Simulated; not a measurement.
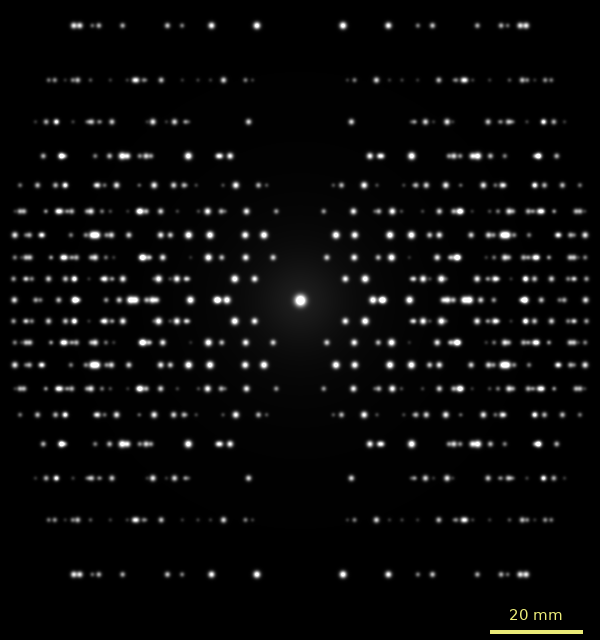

Simulated X-ray rotation photograph: Mo Kα radiation (λ = 0.7107 Å), cylindrical film of radius 57.3 mm unrolled, rotation axis vertical and normal to the beam, kinematic intensities without Lorentz or polarisation factors, the film spanning ±63° about the beam; spots down to d = 0.67 Å.

Q: Measure the layer lines and find the identity period along the axis.

A: The first layer line lies 4.6 mm from the equator, so tan ν = 0.081, sin ν = 0.081 and the period is λ/sin ν = 8.82 Å. Further lines follow at 9.4, 14.3, 19.5, 25.2, 31.6, 39.1, 48.3, 60.3 mm.

The crystal is Ti2O3, space group R-3c (No. 167), a = 5.094 Å, c = 13.766 Å (hexagonal axes). Structure: the end point of a relaxation with the program, DFT r2SCAN, scalar-relativistic, plane waves, PAW.

Q: About which axis was it rotated?

A: About [210] (or an equivalent direction), whose length in the conventional cell is 8.824 Å.

Time and hardware: the r2SCAN cell relaxation behind this (10 atoms in its input) took 1.7 min of wall time on 4 threads of Intel Xeon 6975P-C (Granite Rapids), with a peak memory of 1.4 GiB. The host was shared with other jobs. The program was a development build.
